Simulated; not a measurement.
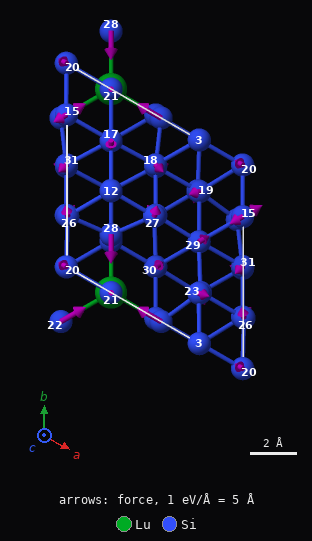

Starting geometry of a defect cell of composition LuSi$_{31}$ (cell charge −1) with the computed forces as purple arrows. Style: ball-and-stick. Shown: the cell of the calculation, along the c axis.

Method: DFT PBE, scalar-relativistic, plane waves, PAW. Settings: plane-wave cutoff 420 eV; k-point mesh 2 × 2 × 2; occupations gaussian; smearing width 0.02 eV; mesh shifted by (0.5, 0.5, 0.5); no spin polarisation; atoms relaxed in a fixed cell; force threshold 0.03 eV/Å; at most 40 steps.

### What follows when this structure is relaxed?

It isn't relaxed: the largest force vector, on Si atoms, is 0.27 eV/Å. The atoms end up moving mostly along the starting forces (cosine between the two patterns 0.87). Over 2 geometry steps the energy falls by 26.6 meV per cell of the calculation. The largest force component goes from 0.16 to 0.0073 eV/Å. The largest moves, 0.030 Å, are those of Si atoms. Lu stays in place. The cell stays as it was. Some distances before and after: Lu–Si 2.692 → 2.662 Å, Si–Si 2.369 → 2.376 Å, Si–Si 2.348 → 2.341 Å.

Limits of the set-up: the cell is charged, on a uniform background, and energies carry no finite-size correction.

Cost: the PBE relaxation behind this (32 atoms in its input) took 13 s on 8 threads of Arm Neoverse V2, with a peak memory of 1.1 GiB. The command was `dft run input.yaml --threads 8 --pin off --max-ram 16384MiB --backend cpu --events-out ev --progress --plain --runs-dir out`. The host was shared, so the time is rough. The program was a development build.
